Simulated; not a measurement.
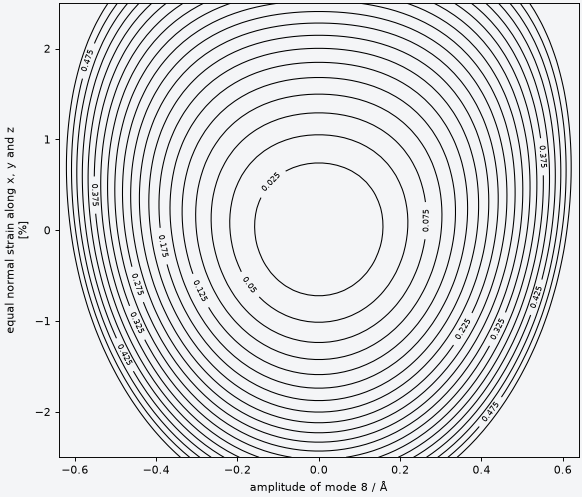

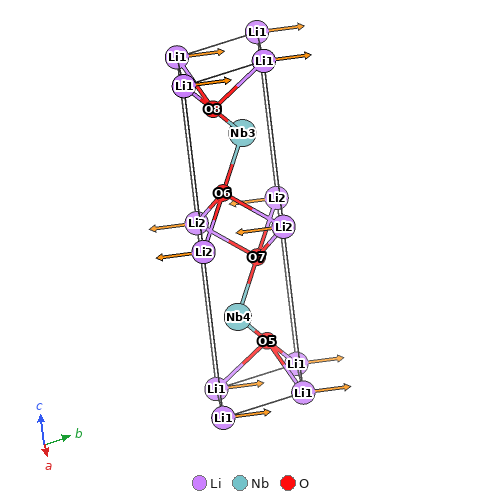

Energy landscape of LiNbO2 (P6_3/mmc, No. 194; 8 atoms in the cell). 
- The energy is mapped over a normal mode and a strain (zone-centre modes of the 8-atom cell of this scan) (x along [1 0 0], y along [1 2 0], z along [0 0 1] of the conventional cell).
- Coordinates scanned: (1) amplitude of mode 8 (197 cm⁻¹), largest displacement in the unstrained cell; (2) equal normal strain along x, y and z.
- Nothing is relaxed (the pattern is fixed in fractional coordinates).
- The grid has 7 × 7 points; 28 points were computed and 21 follow by symmetry.
- Points are written as (first, second).
- Energies: eV per cell, counted from the lowest grid point.
- These are results of DFT PBE, scalar-relativistic, plane waves, PAW, not measurements. Settings: cutoff 520 eV, k-mesh 12×12×4 in the order of the run's cell vectors, gaussian smearing 0.05 eV, no spin polarisation.

In the figure: contour lines labelled in eV (none above 0.5). Between grid points the surface is interpolated. The second picture is the structure at the lowest point

**What does the map say about the system?**

The lowest grid point is at (0.000 Å, 0.00 %). No other kind of well shows on this grid. The highest grid point, (−0.639 Å, −2.50 %), lies 1.07 eV above the lowest. The gap on the k-mesh is 1.6 eV at the lowest point and runs from 1.5 to 1.8 eV over the map.

Each point was launched as `dft run input.yaml --threads 2 --pin off --max-ram 4096MiB --backend cpu --events-out ev --progress --plain --runs-dir out`. The whole map (28 points run) took 16 min on 2 threads of Arm Neoverse N1, on a shared host.

PAW datasets: the set soft_1.
